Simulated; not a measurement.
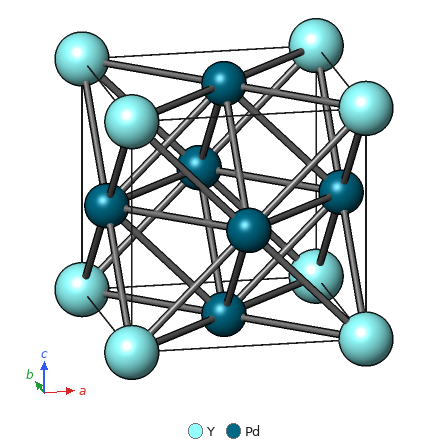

System: YPd₃, space group Pm-3m (No. 221). The picture shows the cell.

Structure:
```
CELL_PARAMETERS angstrom
4.01643 0.00000 0.00000
0.00000 4.01643 0.00000
0.00000 0.00000 4.01643
ATOMIC_POSITIONS crystal
Y 0.00000 0.00000 0.00000
Pd 0.00000 0.50000 0.50000
Pd 0.50000 0.00000 0.50000
Pd 0.50000 0.50000 0.00000
```

How it was computed, with an electronic-structure code: mode Grüneisen parameters, minus d ln(frequency) over d ln(volume), from cells at 0.98 and 1.02 times the rest volume with shape and atoms relaxed, modes matched by rank; plane waves with PAW datasets, Γ-centred k mesh. Level: LDA, no spin polarisation.

wave cutoff 420 eV; k mesh 10×10×10; occupations Fermi–Dirac; smearing width 0.15 eV; phonon method linear response; q mesh 1×1×1.

What does the calculation give for the mode Grüneisen parameters against frequency?

They run from 2.10 to 2.52; none is negative, so every mode shown stiffens under compression.

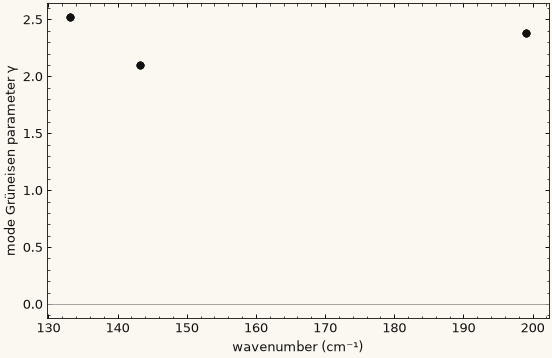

Keep in mind: metal sensitive to the k mesh.

Wall-clock times: LDA single point (2 runs, 4 atoms), 9.3 to 13 s each; LDA cell relaxation (4 atoms), 37 s; LDA phonon run (3 runs), 4 to 4.6 min each. They ran on one thread of Arm Neoverse V1 or Intel Xeon Platinum 8259CL (Skylake/Cascade Lake). Each time covers all that its run computed. The hosts were shared, so the times are rough. The program was a development build.
